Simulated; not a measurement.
System: NiS.

Space group R3m; spin-polarised.

```xyz
18
Lattice="9.6190 0.0000 0.0000 -4.8095 8.3303 0.0000 0.0000 0.0000 3.1499" Properties=species:S:1:pos:R:3 pbc="T T T"
Ni   -1.2670    6.2850    2.3771
Ni    3.5426    3.5082    1.3271
Ni    8.3520    0.7315    0.2772
Ni    4.8095    6.8673    0.2772
Ni    0.0000    4.0906    2.3771
Ni    4.8095    1.3138    1.3271
Ni    1.2669    6.2850    2.3771
Ni    6.0765    3.5082    1.3271
Ni    1.2670    0.7315    0.2772
S    -3.1877    7.3940    1.9416
S     1.6217    4.6172    0.8916
S     6.4313    1.8404    2.9916
S     0.0000    7.4262    0.8916
S     4.8095    4.6494    2.9916
S     0.0000    1.8727    1.9416
S     3.1877    7.3940    1.9416
S    -1.6218    4.6172    0.8916
S     3.1878    1.8404    2.9916
```

Computed with an electronic-structure code, DFT PBE, scalar-relativistic, plane waves, PAW.

> What makes up the frontier states of this crystal?

The calculation finds no gap at the Fermi level (semilocal functionals can close small gaps).
The states at the Fermi level: Ni 3d (60 %) and S 3p (40 %) by Löwdin projection on a minimal orbital set; in space Ni about 65 % and S about 35 %.

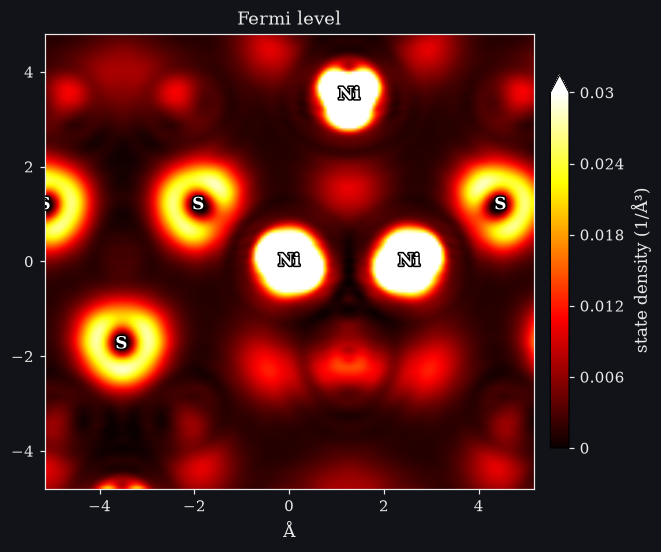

Computed densities of these states (window −0.25 to +0.25 eV about the Fermi level) on the (011) plane of the conventional cell.

The plotted fields are those of the smooth pseudo-waves, so they aren't physical inside the PAW spheres.

Of two timed runs behind this (inputs of 6 atoms), the shorter needed 2.5 min of wall time and the longer 3 min, on 2 threads of Arm Neoverse N1. Launch command: `dft run input.yaml --threads 2 --pin off --max-ram 4096MiB --backend cpu --events-out ev --progress --plain --runs-dir out`. The hosts were shared with other jobs. The program was a development build.
